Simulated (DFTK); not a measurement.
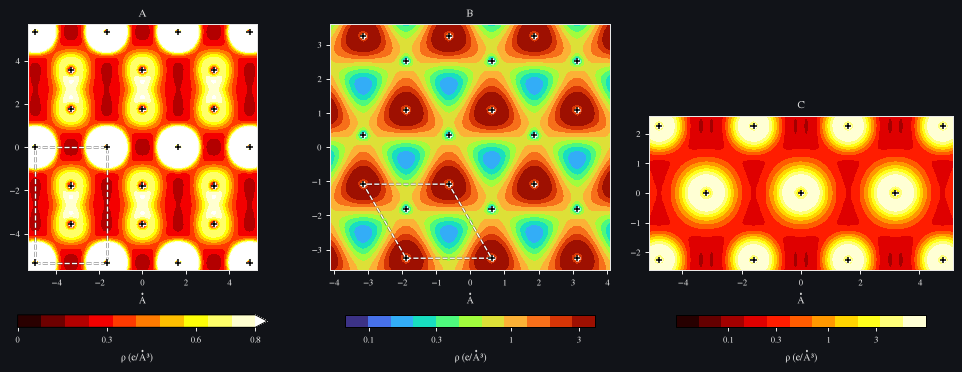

The valence pseudo-density of 3 systems, each on a plane through atoms (crosses mark nuclei in the plane).

The calculation used DFTK 0.8.2, Kohn-Sham DFT of a periodic cell, PBEsol, dojo.nc.sr.PBEsol.v0_4_1.standard.upf.

System 1: NbB2, the (110) plane of the conventional cell. Space group P6/mmm.

```
CELL_PARAMETERS angstrom
3.08600 0.00000 0.00000
-1.54300 2.67255 0.00000
0.00000 0.00000 3.30600
ATOMIC_POSITIONS crystal
Nb 0.00000 0.00000 0.00000
B 0.66667 0.33333 0.50000
B 0.33333 0.66667 0.50000
```

System 2: BN, the (001) plane of the conventional cell. Space group R3m; a structure from a database of computed crystals, not necessarily the ambient phase.

System 3: TiPt, the (11̄0) plane of the conventional cell. Space group Pm-3m; computed pressure about −9 GPa in this cell.

```yaml
crystal:
  lattice:
    - [3.19200, 0.00000, 0.00000]
    - [0.00000, 3.19200, 0.00000]
    - [0.00000, 0.00000, 3.19200]
  atoms:
    - { symbol: Pt, position: [0.00000, 0.00000, 0.00000] }
    - { symbol: Ti, position: [0.50000, 0.50000, 0.50000] }
```

### Match each panel to its system.

Panel A is system 1, NbB2: the plane holds Nb and B. B–B (1.78 Å): ρ is about 0.77 e/Å³ halfway. Panel B is system 2, BN: the plane holds N and B. B–N (1.44 Å): ρ at the midpoint is about 1.8 e/Å³. Panel C is system 3, TiPt: the plane holds Pt and Ti. Ti–Pt (2.76 Å): the density is about 0.31 e/Å³ at the midpoint, with its minimum of 0.28 e/Å³ about 1.2 Å from Ti.

Run times: 3 timed runs behind this (PBEsol single point; inputs of 2 to 3 atoms) took 72 s to 13 min of wall time each, on one thread of various AMD EPYC and Intel Xeon processors. Launch command: `julia --threads=1 run.jl`. The hosts were shared, so the times are rough.
